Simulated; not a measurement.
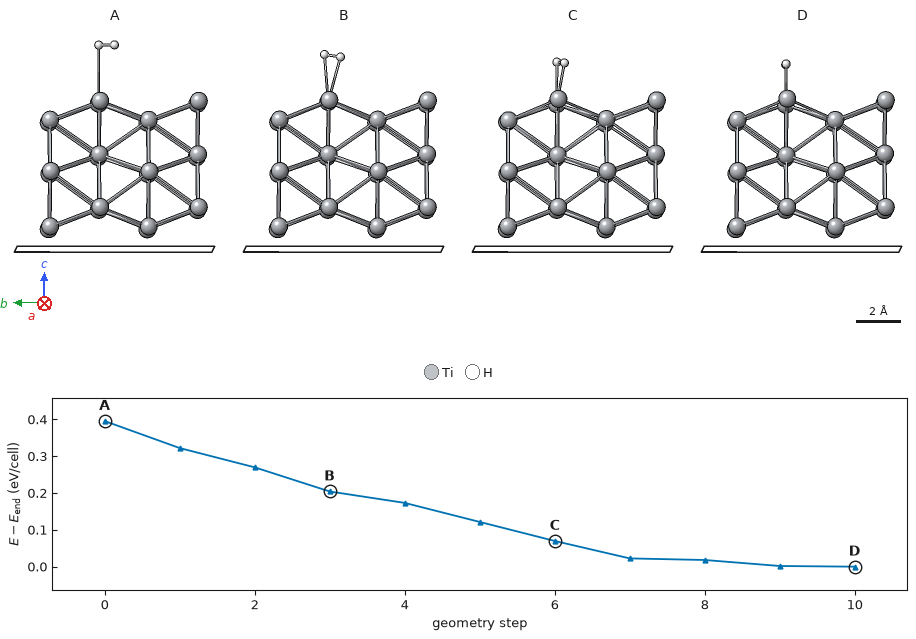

Frames of a constrained relaxation of a slab of composition Ti$_{12}$H (cut from the P6_3/mmc phase), marked on the history of the run. A ball-and-stick model of the cell of the calculation, outlined in the plane, without the vacuum (origin shifted), seen from a free direction.

Case: 1 H2 a cell, flat, over a top Ti site. The slab is the (1 0 0) face of Ti with H2 on it. 12 atoms are held fixed.

Level of theory: DFT PBE+D3(BJ), scalar-relativistic, plane waves, PAW. Settings: plane-wave cutoff 420 eV; k-point mesh 3 × 2 × 1; occupations gaussian; smearing width 0.1 eV; no spin polarisation; dipole correction; atoms relaxed in a fixed cell; force threshold 0.04 eV/Å; at most 100 steps.

Describe the path.

Answer. An H atom moves most: 1.18 Å at 40° to the normal (−c side). Largest moves by element: H 1.18 Å, Ti 0.09 Å. The cell stays as it was. Among the contacts that change: H–Ti 2.822 → 1.923 Å, H–Ti 2.720 → 1.924 Å, Ti–Ti 2.811 → 2.927 Å, H–H 0.750 → 0.846 Å. New near contacts form: H–Ti (2.82 → 1.92 Å). Over 10 geometry steps the energy falls by 0.396 eV per cell of the calculation. Largest force component left free by the constraints: 0.37 eV/Å at the start, 0.039 eV/Å at the end. From step 0 to 3: an H atom moves most (0.58 Å), energy −0.191 eV per cell of the calculation. From step 3 to 6: H atoms move most (0.49 Å), energy −0.134 eV per cell of the calculation. From step 6 to 10: an H atom moves most (0.34 Å), energy −69.9 meV per cell of the calculation.

```
step  E − E(0), meV/atom  largest force component, eV/Å
   0                0.00                         0.3678
   1               -2.82                         0.2114
   2               -4.84                         0.2597
   3               -7.36                         0.1884
   4               -8.55                         0.3755
   5              -10.54                         0.7280
   6              -12.53                         0.7209
   7              -14.36                         0.4672
   8              -14.52                         0.1614
   9              -15.15                         0.0963
  10              -15.22                         0.0390
```

Limits of the set-up: the periodic images lie only 5.8 Å apart, so the values are limited by the cell's size.

Cost: the PBE+D3(BJ) relaxation behind this (26 atoms in its input) took 4.8 min of wall time on 4 threads of Intel Xeon 6975P-C (Granite Rapids), with a peak memory of 3.3 GiB. Launch command: `dft run input.yaml --threads 4 --pin off --max-ram 10240MiB --backend cpu --events-out ev --progress --plain --runs-dir out`. The host was shared with other jobs. The program was a development build.
